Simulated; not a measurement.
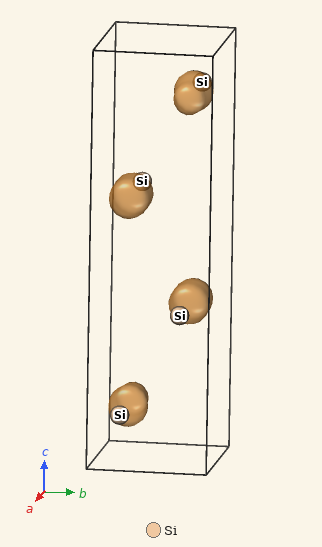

Figure 1: Si. Isosurface of the electron localisation function at 0.8 (orange), seen slightly off an axis. Core shells and regions of very low density are left out.

Space group P2₁/m; a cell that goes back to a database of computed crystals (as listed there, or changed since), not necessarily the ambient phase; not relaxed (largest force 0.4 eV/Å).

These are results of DFT r2SCAN, scalar-relativistic, plane waves, PAW, not measurements.

Core electrons are frozen (PAW), and the valence fields are smoothed inside the atomic spheres.

The calculation's input:

```
crystal:
  lattice:
    - [1.3145004514, -2.2767815684, 0.0]
    - [0.0, 0.0, -2.4937990725]
    - [7.8870027083, 4.5535631368, -0.7481397218]
  atoms:
    - { symbol: Si, position: [0.0, -0.2625, 0.875] }
    - { symbol: Si, position: [0.5, -0.0375, 0.125] }
    - { symbol: Si, position: [0.0, -0.1125, 0.375] }
    - { symbol: Si, position: [0.5, -0.1875, 0.625] }
basis:
  ecutwfc: 500
kpoints:
  mp_grid: { grid: [22, 23, 7] }
hamiltonian:
  xc: r2scan
scf:
  occupations: { method: gaussian, width: 0.15 }
output:
  forces: true
  stress: true
  eigenvalues: true
  write_density: true
  write_potential: true
  elf: true
  volumetric_format: npy
```

Command:

```sh
dft run input.yaml --threads 2 --pin off --max-ram 5120MiB --backend cpu --events-out ev --progress --plain --runs-dir out
```

Below, planes, directions and counts refer to the conventional cell (a = 2.49 Å, b = 2.63 Å, c = 9.14 Å, α = 90.00°, β = 94.70°, γ = 90.00°).

### Identify the bonds, lone pairs and shells in this picture.

The ELF exceeds this value in four regions between bonded Si–Si atoms, counted in one cell of 4 atoms. Any copies at cell faces, edges or corners count once. Profiles from the grid: Si–Si (2.49 Å): the ELF peaks at about 0.90 between the atoms.

Time and hardware: the r2SCAN single point behind this (4 atoms in its input) took 34 s on 2 threads of AMD EPYC 9R45 (Zen 5), with a peak memory of 1.3 GiB. The host was shared with other jobs. The program was a development build.
